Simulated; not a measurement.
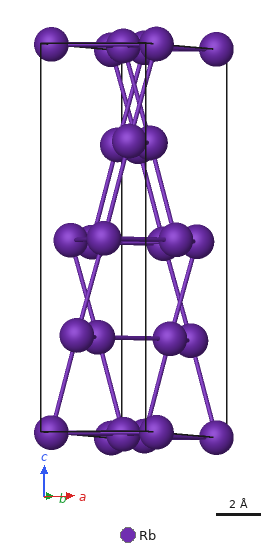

Reference structure: crystalline Rb (set up in Fddd) in its unrelaxed database cell. The picture is a ball-and-stick view of the conventional cell (4 times the calculation's cell), seen from a free direction. Lengths and directions refer to the drawn axes.

The calculation used an electronic-structure code, DFT PBE, scalar-relativistic, plane waves, PAW. Settings: plane-wave cutoff 420 eV; k-point mesh 10 × 10 × 10; occupations gaussian; smearing width 0.1 eV; no spin polarisation.

The variant: The cell is strained by +7.3 % along a, +1.4 % along b, +1.2 % along c (volume +10.1 %) and atoms are displaced by 0.10 Å relative to the cell. No relaxation follows.

**What is the effect?**

It costs 9.6 meV per atom. The pressure goes from 0.0 to −0.2 GPa. The principal stresses (compression positive) are −0.3 GPa along a and −0.1 GPa across it. The largest forces, 0.033 eV/Å, act on 4 Rb atoms of the calculation's cell. Both are metals. Near-neighbour distances before and after: Rb–Rb 4.905 → 4.877 to 5.260 Å, Rb–Rb 4.602 → 4.688 to 4.871 Å. The space group stays Fddd (No. 70).

Drawn alike, the variant:

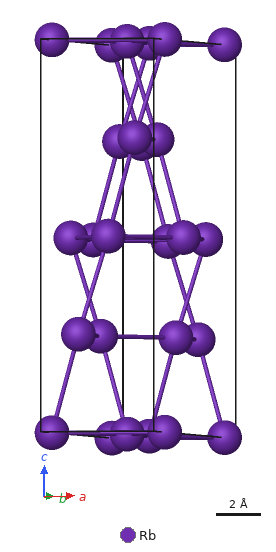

Run times: of two timed runs behind this (PBE single point; inputs of 4 atoms), the shorter took 45 s of wall time and the longer 46 s, on one thread (processor not recorded). The program was a development build.
